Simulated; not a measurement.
## SnO₂: geometry relaxation (part 1 of 2)

System: SnO₂ (6 atoms in the cell).
Method: DFT PBE, scalar-relativistic, plane waves, PAW, no spin polarisation.

The structure derives from a Materials Project entry. Figures and captions count atoms from 1; the log counts them from 0 in places.

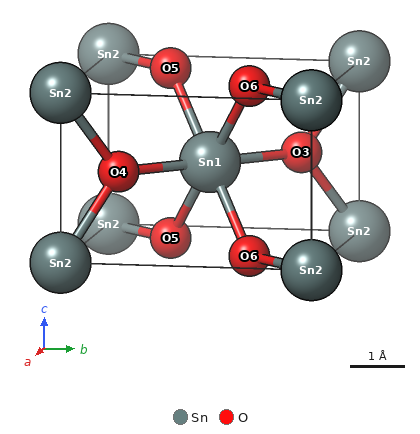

**Figure 1.** The structure as given in the input (ball-and-stick view of the cell of the calculation, seen slightly off an axis; atoms are numbered from 1 in the order of the input). Near neighbours in the crystal (not all of them lie inside the picture): Sn has 6 O at 2.06 to 2.07 Å; O has 3 Sn at 2.06 to 2.07 Å.

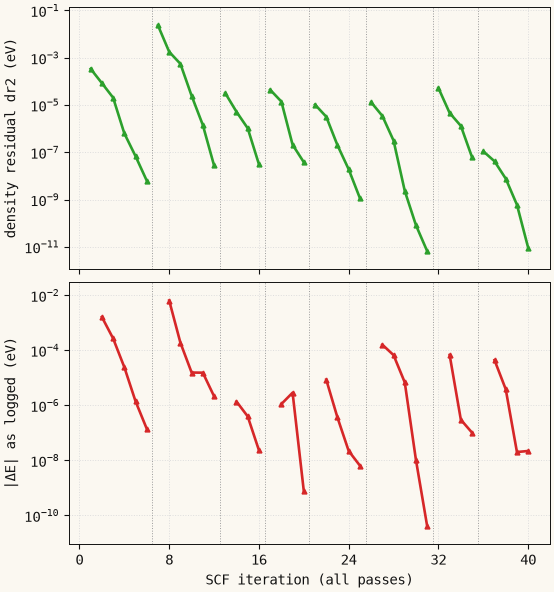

**Figure 2.** Convergence of the self-consistent field: density residual dr2 and size of the energy change against the SCF iteration. The dotted lines part the SCF passes of the relaxation: geometry steps, rejected trials and re-solves on a re-selected basis. The 8 passes take 4 to 6 iterations each, 40 in all.

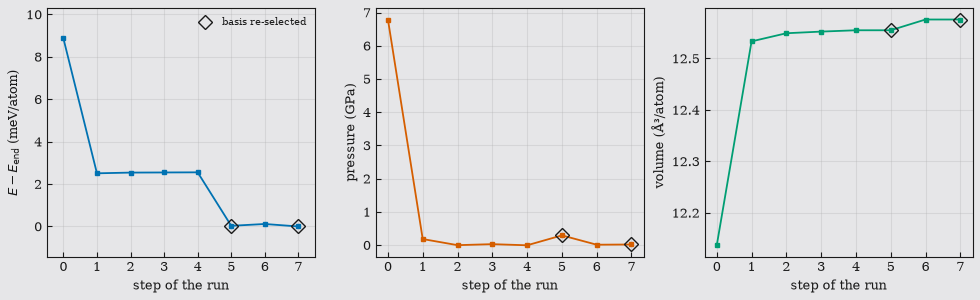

**Figure 3.** Progress of the relaxation, step by step (the first geometry is step 0 here and step 1 in the log).

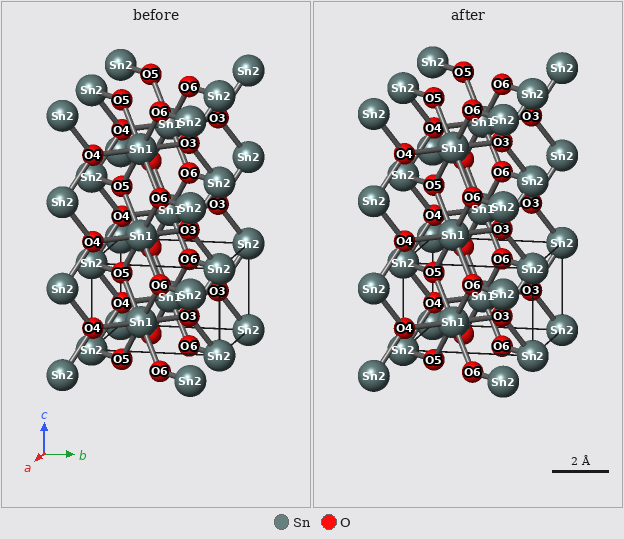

**Figure 4.** Before (left) and after (right) the relaxation, at one scale (ball-and-stick view of the cell of the calculation, repeated 2 × 1 × 3, seen slightly off an axis). The largest moves relative to the cell, 0.004 Å, are those of O3, O4, O5 and O6. Sn stays in place. The volume changes by +3.6 %, with a = b 4.765 → 4.827 Å (+1.3 %), c 3.208 → 3.238 Å (+1.0 %). Among the contacts that change: Sn1–O3 2.062 → 2.093 Å, Sn1–O5 2.069 → 2.089 Å. The space group stays P4_2/mnm (No. 136). The energy falls by 8.8 meV per atom in 5 geometry steps. The largest force component goes from 0.018 to under 0.0001 eV/Å. Pressure: 6.79 GPa at the start and 0.02 GPa at the end. The energy change given includes the shifts at the re-selections in mid-walk, which come without any move. A last SCF at the same geometry on a re-selected plane-wave basis shifts the energy by −0.1 meV per atom. (Atoms are counted from 1 in the order of the input.)

The input and output of the run follow.

Input file:
```yaml
crystal:
  lattice:
    - [4.764818045, 0.0, 0.0]
    - [0.0, 4.764818045, 0.0]
    - [0.0, 0.0, 3.20749977]
  atoms:
    - { symbol: Sn, position: [0.5, 0.5, 0.5] }
    - { symbol: Sn, position: [0.0, 0.0, 0.0] }
    - { symbol: O, position: [0.1940277, 0.8059723, 0.5] }
    - { symbol: O, position: [0.8059723, 0.1940277, 0.5] }
    - { symbol: O, position: [0.3059723, 0.3059723, 0.0] }
    - { symbol: O, position: [0.6940277, 0.6940277, 0.0] }
basis:
  ecutwfc: 420
kpoints:
  mp_grid: { grid: [6, 6, 8] }
hamiltonian:
  xc: pbe
scf:
  occupations: { method: gaussian, width: 0.02 }
output:
  forces: true
  stress: true
  eigenvalues: true
relax:
  adjacent_minimum: "off"
  f_tol: 0.005
  max_steps: 80
  cell: { stress_tol: 0.05 }
```

Launch command:
```bash
dft run input.yaml --threads 8 --pin off --max-ram 16384MiB --backend cpu --events-out ev --progress --plain --runs-dir out
```

What the program printed:
```
Engine: dft, aarch64-unknown-linux-gnu
Pseudopotentials: kind: paw
Pseudopotential: Sn, paw, valence charge 14, recommended cutoff 420 eV (normal), Sn.paw
Pseudopotential: O, paw, valence charge 6, recommended cutoff 420 eV (normal), O.paw
Functional definition: PBE
  parameter kappa = 0.804
  parameter beta = 0.06672455060314922
  exchange = pbe_x(kappa = kappa, mu = beta*pi^2/3)
  correlation = pbe_c(beta = beta)
Crystal: 6 atoms, lattice volume = 72.821 Å³
Basis set: ecut = 420 eV, 1435 PW (Γ), exchange–correlation on 64×64×48 points (8 copies of the dense FFT grid, shifted against one another)
Bands: 32, of which v1, the nominal top of the filled ones, is band 26 counted from 1 (25 counted from 0)
Symmetry: 16 space group operations
Space group: P42/mnm (ITA 136), of the structure as read, at distance tolerance 4.2e-5 Å
k-points: 50 of 288
Non-local potential: Sn, projectors of the file, l = 0: 2, l = 1: 2, l = 2: 2, l = 3: 2
Non-local potential: O, projectors of the file, l = 0: 2, l = 1: 2, l = 2: 1
PAW form: soft (Blöchl's): semilocal exchange-correlation on the pseudo side does not see the compensation charge
PAW one-centre angular grid: Sn, 590 points (default); XC on 64 Gauss nodes
PAW one-centre angular grid: O, 110 points (default); XC on 64 Gauss nodes
Initial density: superposition of atomic densities (neutral atoms: chi_scale 0, normalization atom), corrected by the library's trained network
Initial wavefunctions: pseudopotential atomic-orbital guess
Functional: x = pbe(κ = 0.804, μ = 0.2195149727645171), c = pbe(β = 0.06672455060314922)
SCF iter   1: F=—  HF=-14317.914109 eV  |F-HF|=—  |Δ(HF+E_count)|=         —  Δρ=1.12e-3  dr2=3.39e-4  ethr=1.77e-3  ⟨swp⟩=6.3  Hψ=7100  notcnv=0
preconditioner: auto → Resta (q_TF=auto, 2.579 Å⁻¹)  ε∞=3.6  [insulator: Δε(μ)=1.049 eV  Ē_g=19.585 eV  σ=0.020 eV  W_gap=1.00  n_scr=18 (ndim 8)  ℏωp=31.4 eV  f_vac=0.030  D(μ)=0.00/eV (n_scr^D=0)  ε∞_Penn≈3.6]
SCF iter   2: F=—  HF=-14317.915731 eV  |F-HF|=—  |Δ(HF+E_count)|=   1.62e-3  Δρ=5.82e-4  dr2=8.44e-5  ethr=6.52e-7  ⟨swp⟩=2.6  Hψ=3535  notcnv=0  defer=39
SCF iter   3: F=—  HF=-14317.916001 eV  |F-HF|=—  |Δ(HF+E_count)|=   2.70e-4  Δρ=2.09e-4  dr2=2.05e-5  ethr=1.62e-7  ⟨swp⟩=2.8  Hψ=2948  notcnv=0  defer=39
SCF iter   4: F=—  HF=-14317.916026 eV  |F-HF|=—  |Δ(HF+E_count)|=   2.43e-5  Δρ=4.00e-5  dr2=6.33e-7  ethr=3.95e-8  ⟨swp⟩=2.0  Hψ=2122  notcnv=0  defer=39
iter 5 did not close the SCF: its close was put off for the readings that it lacked (scf_convergence_deferred on its scf_iter line)
SCF iter   5: F=-14317.916027 eV  HF=-14317.916027 eV  |F-HF|=1.30e-7  |Δ(HF+E_count)|=   1.40e-6  Δρ=1.23e-5  dr2=6.86e-8  ethr=1.22e-9  ⟨swp⟩=2.0  Hψ=2738  notcnv=0  defer=39
SCF iter   6: F=-14317.916027 eV  HF=-14317.916027 eV  |F-HF|=1.19e-8  |Δ(HF+E_count)|=   1.40e-7  Δρ=3.93e-6  dr2=6.31e-9  ethr=1.32e-10  ⟨swp⟩=6.6  Hψ=7047  notcnv=0
SCF 1 converged in 6 iterations: F = -14317.916027 eV  dr2 = 6.31e-9
  greatest PAW one-centre occupation: 0.996 electrons in one spin orbital (limit 2), on the Sn atom at site 0 (counted from 0), in its partial waves of l = 2
relax step   1: F+E_penalty+E_count = -14317.91602729 eV  Δ(F+E_penalty+E_count) = +0.000e0 eV  max|allowed force component| = 1.810e-2 eV/Å  Δτ_max = 0.0000 Å  P = +6.791 GPa  Ω = 72.821 Å³  (6 SCF iters, dr2 threshold 1.00e-7 eV, accepted)
Crystal: 6 atoms, lattice volume = 75.200 Å³
Basis set: ecut = 420 eV, 1463 PW (Γ), exchange–correlation on 64×64×48 points (8 copies of the dense FFT grid, shifted against one another)
Initial density: handed on by an earlier stage of this run
Initial wavefunctions: those handed on with the density
iter 1 solved again at ethr=4.58e-5 eV; its pass at ethr=3.10e-3 eV (dr2=2.38e-2 eV) is discarded
SCF iter   1: F=—  HF=-14317.960820 eV  |F-HF|=—  |Δ(HF+E_count)|=         —  Δρ=6.10e-3  dr2=2.33e-2  ethr=4.58e-5  ⟨swp⟩=1.9  Hψ=8285  notcnv=0
preconditioner: auto → Resta (q_TF=auto, 2.566 Å⁻¹)  ε∞=3.6  [insulator: Δε(μ)=0.673 eV  Ē_g=19.256 eV  σ=0.020 eV  W_gap=1.00  n_scr=18 (ndim 8)  ℏωp=30.9 eV  f_vac=0.041  D(μ)=0.00/eV (n_scr^D=0)  ε∞_Penn≈3.6]
SCF iter   2: F=—  HF=-14317.954384 eV  |F-HF|=—  |Δ(HF+E_count)|=   6.44e-3  Δρ=1.71e-3  dr2=1.78e-3  ethr=4.48e-5  ⟨swp⟩=2.0  Hψ=2479  notcnv=0
SCF iter   3: F=—  HF=-14317.954197 eV  |F-HF|=—  |Δ(HF+E_count)|=   1.88e-4  Δρ=8.38e-4  dr2=5.52e-4  ethr=3.42e-6  ⟨swp⟩=2.0  Hψ=2410  notcnv=0
SCF iter   4: F=—  HF=-14317.954212 eV  |F-HF|=—  |Δ(HF+E_count)|=   1.55e-5  Δρ=1.54e-4  dr2=2.45e-5  ethr=1.06e-6  ⟨swp⟩=2.4  Hψ=2920  notcnv=0
SCF iter   5: F=—  HF=-14317.954227 eV  |F-HF|=—  |Δ(HF+E_count)|=   1.53e-5  Δρ=4.84e-5  dr2=1.42e-6  ethr=4.71e-8  ⟨swp⟩=3.0  Hψ=2917  notcnv=0
SCF iter   6: F=-14317.954230 eV  HF=-14317.954230 eV  |F-HF|=4.95e-8  |Δ(HF+E_count)|=   2.13e-6  Δρ=6.30e-6  dr2=2.78e-8  ethr=1.15e-9  ⟨swp⟩=6.0  Hψ=6398  notcnv=0
SCF 2 converged in 6 iterations: F = -14317.954230 eV  dr2 = 2.78e-8
  greatest PAW one-centre occupation: 0.996 electrons in one spin orbital (limit 2), on the Sn atom at site 1 (counted from 0), in its partial waves of l = 2
relax step   2: F+E_penalty+E_count = -14317.95422963 eV  Δ(F+E_penalty+E_count) = -3.820e-2 eV  max|allowed force component| = 2.838e-2 eV/Å  Δτ_max = 0.0018 Å  P = +0.183 GPa  Ω = 75.200 Å³  energy of the carried Pulay correction = -1.216e-2 eV  (6 SCF iters, dr2 threshold 6.00e-7 eV, accepted)
Crystal: 6 atoms, lattice volume = 75.294 Å³
iter 1 solved again at ethr=5.39e-8 eV; its pass at ethr=3.10e-3 eV (dr2=2.80e-5 eV) is discarded
SCF iter   1: F=—  HF=-14317.954029 eV  |F-HF|=—  |Δ(HF+E_count)|=         —  Δρ=2.49e-4  dr2=3.17e-5  ethr=5.39e-8  ⟨swp⟩=2.8  Hψ=8133  notcnv=0
preconditioner: auto → Resta (q_TF=auto, 2.565 Å⁻¹)  ε∞=3.6  [insulator: Δε(μ)=0.690 eV  Ē_g=19.273 eV  σ=0.020 eV  W_gap=1.00  n_scr=18 (ndim 8)  ℏωp=30.9 eV  f_vac=0.036  D(μ)=0.00/eV (n_scr^D=0)  ε∞_Penn≈3.6]
SCF iter   2: F=—  HF=-14317.954028 eV  |F-HF|=—  |Δ(HF+E_count)|=   1.37e-6  Δρ=1.10e-4  dr2=5.17e-6  ethr=5.39e-8  ⟨swp⟩=2.0  Hψ=2170  notcnv=0
SCF iter   3: F=—  HF=-14317.954027 eV  |F-HF|=—  |Δ(HF+E_count)|=   3.94e-7  Δρ=4.32e-5  dr2=1.04e-6  ethr=9.94e-9  ⟨swp⟩=2.0  Hψ=2883  notcnv=0
SCF iter   4: F=-14317.954027 eV  HF=-14317.954027 eV  |F-HF|=2.50e-8  |Δ(HF+E_count)|=   2.32e-8  Δρ=6.88e-6  dr2=3.12e-8  ethr=5.11e-10  ⟨swp⟩=6.1  Hψ=6544  notcnv=0
SCF 3 converged in 4 iterations: F = -14317.954027 eV  dr2 = 3.12e-8
relax step   3: F+E_penalty+E_count = -14317.95402734 eV  Δ(F+E_penalty+E_count) = +2.023e-4 eV  max|allowed force component| = 1.721e-2 eV/Å  Δτ_max = 0.0009 Å  P = -0.001 GPa  Ω = 75.294 Å³  energy of the carried Pulay correction = -1.264e-2 eV  (4 SCF iters, dr2 threshold 2.66e-7 eV, accepted)
Crystal: 6 atoms, lattice volume = 75.314 Å³
iter 1 solved again at ethr=7.78e-8 eV; its pass at ethr=3.10e-3 eV (dr2=4.05e-5 eV) is discarded
SCF iter   1: F=—  HF=-14317.953990 eV  |F-HF|=—  |Δ(HF+E_count)|=         —  Δρ=3.52e-4  dr2=4.42e-5  ethr=7.78e-8  ⟨swp⟩=2.2  Hψ=7882  notcnv=0
preconditioner: auto → Resta (q_TF=auto, 2.565 Å⁻¹)  ε∞=3.6  [insulator: Δε(μ)=0.697 eV  Ē_g=19.273 eV  σ=0.020 eV  W_gap=1.00  n_scr=18 (ndim 8)  ℏωp=30.9 eV  f_vac=0.037  D(μ)=0.00/eV (n_scr^D=0)  ε∞_Penn≈3.6]
SCF iter   2: F=—  HF=-14317.953991 eV  |F-HF|=—  |Δ(HF+E_count)|=   1.11e-6  Δρ=1.90e-4  dr2=1.40e-5  ethr=7.78e-8  ⟨swp⟩=1.0  Hψ=1600  notcnv=0
SCF iter   3: F=—  HF=-14317.953989 eV  |F-HF|=—  |Δ(HF+E_count)|=   2.87e-6  Δρ=2.18e-5  dr2=2.09e-7  ethr=2.69e-8  ⟨swp⟩=2.0  Hψ=2200  notcnv=0
SCF iter   4: F=-14317.953989 eV  HF=-14317.953989 eV  |F-HF|=1.57e-8  |Δ(HF+E_count)|=  7.64e-10  Δρ=8.92e-6  dr2=3.80e-8  ethr=1.46e-10  ⟨swp⟩=6.1  Hψ=6889  notcnv=0
SCF 4 converged in 4 iterations: F = -14317.953989 eV  dr2 = 3.80e-8
relax step   4: F+E_penalty+E_count = -14317.95398855 eV  Δ(F+E_penalty+E_count) = +3.879e-5 eV  max|allowed force component| = 1.279e-2 eV/Å  Δτ_max = 0.0021 Å  P = +0.029 GPa  Ω = 75.314 Å³  energy of the carried Pulay correction = -1.273e-2 eV  (4 SCF iters, dr2 threshold 7.59e-8 eV, accepted)
Crystal: 6 atoms, lattice volume = 75.329 Å³
iter 1 solved again at ethr=1.84e-8 eV; its pass at ethr=3.10e-3 eV (dr2=9.59e-6 eV) is discarded
SCF iter   1: F=—  HF=-14317.953946 eV  |F-HF|=—  |Δ(HF+E_count)|=         —  Δρ=1.90e-4  dr2=1.04e-5  ethr=1.84e-8  ⟨swp⟩=3.0  Hψ=8435  notcnv=0
preconditioner: auto → Resta (q_TF=auto, 2.565 Å⁻¹)  ε∞=3.6  [insulator: Δε(μ)=0.696 eV  Ē_g=19.273 eV  σ=0.020 eV  W_gap=1.00  n_scr=18 (ndim 8)  ℏωp=30.9 eV  f_vac=0.037  D(μ)=0.00/eV (n_scr^D=0)  ε∞_Penn≈3.6]
SCF iter   2: F=—  HF=-14317.953954 eV  |F-HF|=—  |Δ(HF+E_count)|=   8.56e-6  Δρ=9.81e-5  dr2=3.20e-6  ethr=1.84e-8  ⟨swp⟩=1.0  Hψ=1600  notcnv=0
SCF iter   3: F=—  HF=-14317.953954 eV  |F-HF|=—  |Δ(HF+E_count)|=   3.60e-7  Δρ=1.81e-5  dr2=1.99e-7  ethr=6.16e-9  ⟨swp⟩=2.1  Hψ=2229  notcnv=0
SCF iter   4: F=—  HF=-14317.953954 eV  |F-HF|=—  |Δ(HF+E_count)|=   2.19e-8  Δρ=6.57e-6  dr2=1.91e-8  ethr=3.83e-10  ⟨swp⟩=2.0  Hψ=2302  notcnv=0
SCF iter   5: F=-14317.953954 eV  HF=-14317.953954 eV  |F-HF|=8.71e-10  |Δ(HF+E_count)|=   6.42e-9  Δρ=1.42e-6  dr2=1.15e-9  ethr=2.14e-11  ⟨swp⟩=5.0  Hψ=5416  notcnv=0
SCF 5 converged in 5 iterations: F = -14317.953954 eV  dr2 = 1.15e-9
relax step   5: F+E_penalty+E_count = -14317.95395411 eV  Δ(F+E_penalty+E_count) = +3.444e-5 eV  max|allowed force component| = 8.754e-4 eV/Å  Δτ_max = 0.0010 Å  P = -0.005 GPa  Ω = 75.329 Å³  energy of the carried Pulay correction = -1.281e-2 eV  (5 SCF iters, dr2 threshold 1.11e-8 eV, accepted)
Basis set: ecut = 420 eV, 1463 PW (Γ), exchange–correlation on 72×72×48 points (8 copies of the dense FFT grid, shifted against one another)
Initial wavefunctions: pseudopotential atomic-orbital guess (no wavefunctions were taken with the density)
iter 1 solved again at ethr=3.87e-8 eV; its pass at ethr=3.10e-3 eV (dr2=2.01e-5 eV) is discarded
```

Cost: the PBE cell relaxation behind this (6 atoms in its input) needed 6.1 s of wall time on 8 threads of Arm Neoverse V2, with a peak memory of 0.52 GiB. The host was shared, and the program was a development build.
